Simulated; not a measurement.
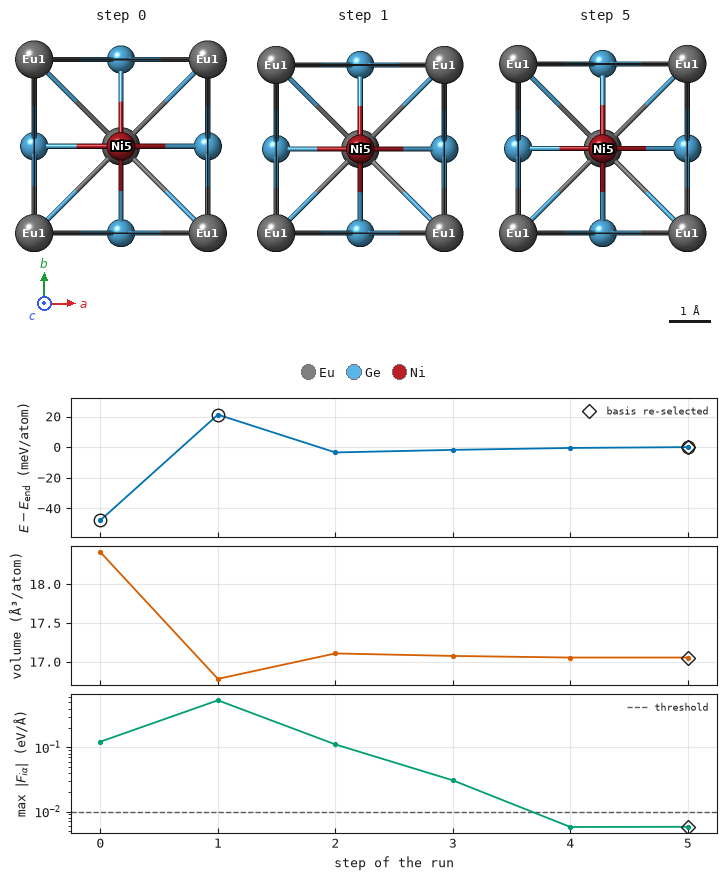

Frames of a relaxation of solid EuNiGe3 (set up in I4mm), marked on the history of the run. The picture is a ball-and-stick view of the conventional cell (2 times the calculation's cell), seen along the c axis. Lengths and directions refer to the drawn axes.

The run lets cell and atoms move.

Computed with Kohn-Sham DFT of a periodic cell, PBE, built-in PAW.

Input file:
```yaml
crystal:
  lattice:
    - [-2.16576158, 2.16576158, 4.90647987]
    - [2.16576158, -2.16576158, 4.90647987]
    - [2.16576158, 2.16576158, -4.90647987]
  atoms:
    - { symbol: Eu, position: [0.00163299, 0.00163299, 0.0], spin: 7.0 }
    - { symbol: Ge, position: [0.58318451, 0.58318451, 0.0] }
    - { symbol: Ge, position: [0.74737291, 0.24737291, 0.5] }
    - { symbol: Ge, position: [0.24737291, 0.74737291, 0.5] }
    - { symbol: Ni, position: [0.34593768, 0.34593768, 0.0], spin: 1.0 }
hamiltonian:
  xc: pbe
  pseudopotentials: { kind: paw }
magnetization:
  spin_polarized: true
kpoints:
  mp_grid: { grid: [7, 7, 7] }
scf:
  occupations: { method: fermi_dirac, width: 0.05 }
output:
  forces: true
  stress: true
  eigenvalues: true
relax:
  f_tol: 0.01
  max_steps: 40
  cell: { stress_tol: 0.05, p_target: 10.0 }
```

Command:
```bash
dft run input.yaml --threads 2 --pin off --max-ram 5632MiB --backend cpu --events-out ev --progress --plain --runs-dir out
```

Describe the path.

The atom that moves furthest relative to the cell is the Ni atom (0.015 Å along +c). Largest moves by element: Ni 0.015 Å, Eu 0.006 Å, Ge 0.004 Å. Cell: a = b 4.332 → 4.220 Å (−2.6 %), c 9.813 → 9.578 Å (−2.4 %). Volume −7.4 %. Some distances before and after: Eu–Ge 4.106 → 4.006 Å, Eu–Ge 3.304 → 3.220 Å, Eu–Ge 3.166 → 3.085 Å, Eu–Ge 3.241 → 3.163 Å. The space group stays I4mm (No. 107). The energy rises by 47.7 meV per atom in 4 accepted moves (5 points after the start). With the target pressure of 10 GPa, the enthalpy E + pV changes by −36.9 meV per atom. Largest force component: 0.12 eV/Å at the start, 0.0058 eV/Å at the end. The pressure goes from 1.84 to 10.02 GPa. The SCF was repeated once at an unchanged geometry on a basis and grid sized afresh for the cell, which shifted the energy by 0.5 meV per atom at most. Cost: 3.4 min on 2 threads of Arm Neoverse V2, on a shared host, peak memory 0.6 GiB. From step 0 to 1: a Ge atom moves most (0.03 Å), volume −8.9 %, energy +68.9 meV per atom. From step 1 to 5: a Ge atom moves most (0.04 Å), volume +1.6 %, energy −21.2 meV per atom.

Limits of the set-up: 4f states are treated without a Hubbard U.
